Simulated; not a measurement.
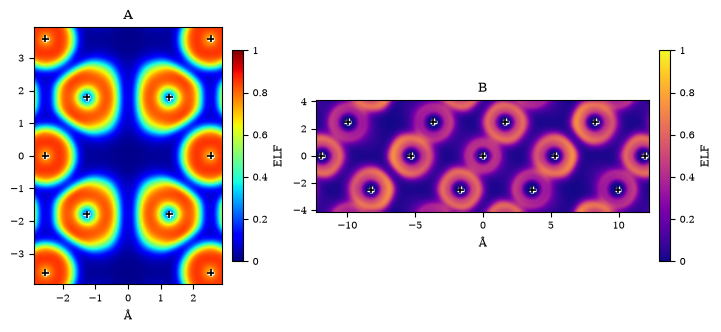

The electron localisation function of 2 systems, each on a plane through atoms (crosses mark nuclei in the plane).

The calculation used DFT PBEsol, scalar-relativistic, plane waves, PAW.

System 1: GeSb4Te7, the (110) plane of the conventional cell. Space group P-3m1; a structure from a database of computed crystals, not necessarily the ambient phase; changed on purpose from its base cell (equal strain along all axes, cell held, atoms relaxed: +2.0 %).

```cif
data_structure
_symmetry_space_group_name_H-M 'P 1'
_symmetry_Int_Tables_number 1
_cell_length_a 4.3397
_cell_length_b 4.3397
_cell_length_c 23.8350
_cell_angle_alpha 90.000
_cell_angle_beta 90.000
_cell_angle_gamma 120.000
_cell_volume 388.75
loop_
_atom_site_label
_atom_site_type_symbol
_atom_site_fract_x
_atom_site_fract_y
_atom_site_fract_z
_atom_site_occupancy
Ge1 Ge 0.00000 0.00000 0.50000 1
Sb1 Sb 0.66667 0.33333 0.91793 1
Sb2 Sb 0.33333 0.66667 0.34742 1
Sb3 Sb 0.33333 0.66667 0.08207 1
Sb4 Sb 0.66667 0.33333 0.65258 1
Te1 Te 0.33333 0.66667 0.84734 1
Te2 Te 0.66667 0.33333 0.15266 1
Te3 Te 0.00000 0.00000 0.72295 1
Te4 Te 0.66667 0.33333 0.43048 1
Te5 Te 0.33333 0.66667 0.56952 1
Te6 Te 0.00000 0.00000 0.00000 1
Te7 Te 0.00000 0.00000 0.27705 1
```

System 2: HfO2, the (110) plane of the conventional cell. Space group Fm-3m; changed on purpose from its base cell (volume × 1.02, shape and atoms relaxed); computed pressure about −5 GPa in this cell.

```
Hf O
1.0
     5.07716    0.00000    0.00000
     0.00000    5.07716    0.00000
     0.00000    0.00000    5.07716
Hf O
4 8
Direct
  0.00000 0.00000 0.00000
  0.50000 0.50000 0.00000
  0.50000 0.00000 0.50000
  0.00000 0.50000 0.50000
  0.25000 0.25000 0.25000
  0.75000 0.75000 0.25000
  0.75000 0.25000 0.75000
  0.25000 0.75000 0.75000
  0.75000 0.25000 0.25000
  0.25000 0.75000 0.25000
  0.25000 0.25000 0.75000
  0.75000 0.75000 0.75000
```

### Which map belongs to which system?

Panel A is system 2, HfO2: the plane holds Hf and O. Hf–O (2.20 Å): the ELF peaks at about 0.85 in the valence shell of O, 0.6 Å from its nucleus, and drops to about 0.15 between the two atoms (no shared electron pair shows on this line). Panel B is system 1, GeSb4Te7: the plane holds Ge, Sb and Te. Ge–Te (3.00 Å): the ELF peaks at about 0.65 in the valence shell of Te, 1.3 Å from its nucleus, and is about 0.55 at the midpoint.

Wall-clock times: PBEsol single point (3 atoms), 1.8 s on one thread of Arm Neoverse V1; PBEsol relaxation (12 atoms), 3 min on 2 threads of Intel Xeon Platinum 8488C (Sapphire Rapids). Launch command of the longer: `dft run input.yaml --threads 2 --pin off --max-ram 5120MiB --backend cpu --events-out ev --progress --plain --runs-dir out`. The times give a sense of scale, and aren't a controlled comparison. The hosts were shared, and the program was a development build.
